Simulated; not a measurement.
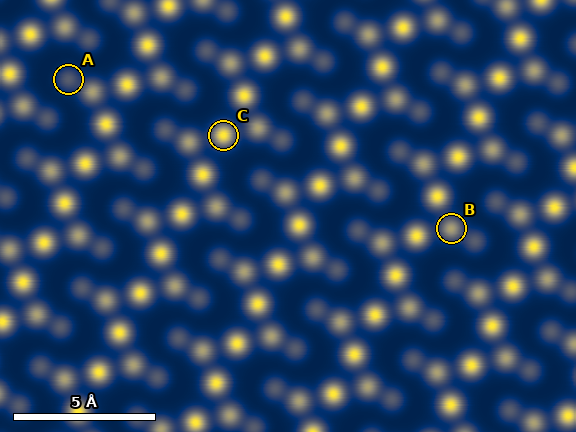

HAADF-like image of Zr3Au (Pm-3n, No. 223) along [211]. Simulated incoherent Z contrast: every atom adds Z^1.6 spread by a probe of 0.65 Å full width; channelling and multiple scattering are left out. The probe carries 25 % of its weight in a tail 2.5 times as wide. A slight drift was added. Structure: coordinates from a relaxation with DFT, PAW plane waves, r2scan.

```cif
data_structure
_symmetry_space_group_name_H-M 'Pm-3n'
_symmetry_Int_Tables_number 223
_cell_length_a 5.5088
_cell_length_b 5.5088
_cell_length_c 5.5088
_cell_angle_alpha 90.000
_cell_angle_beta 90.000
_cell_angle_gamma 90.000
_cell_volume 167.18
loop_
_atom_site_label
_atom_site_type_symbol
_atom_site_symmetry_multiplicity
_atom_site_Wyckoff_symbol
_atom_site_fract_x
_atom_site_fract_y
_atom_site_fract_z
_atom_site_occupancy
Au1 Au 2 a 0.00000 0.00000 0.00000 1
Zr1 Zr 6 c 0.25000 0.00000 0.50000 1
```

Question: What lies under each ring?

Answer: A: Zr (1 Zr per 13.49 Å along the beam; about 35 % of the brightest peak). B: Zr (2 Zr per 13.49 Å along the beam; about 70 % of the brightest peak). C: Au (1 Au per 13.49 Å along the beam; the brightest kind). Brightness is counted from the darkest point of the image.

Time and hardware: the run behind this (8 atoms in its input) needed 2.3 min of wall time on 2 threads (processor not recorded). Command: `dft run input.yaml --threads 2 --pin off --max-ram 2560MiB --backend cpu --events-out ev --progress --plain --runs-dir out`. The program was a development build.
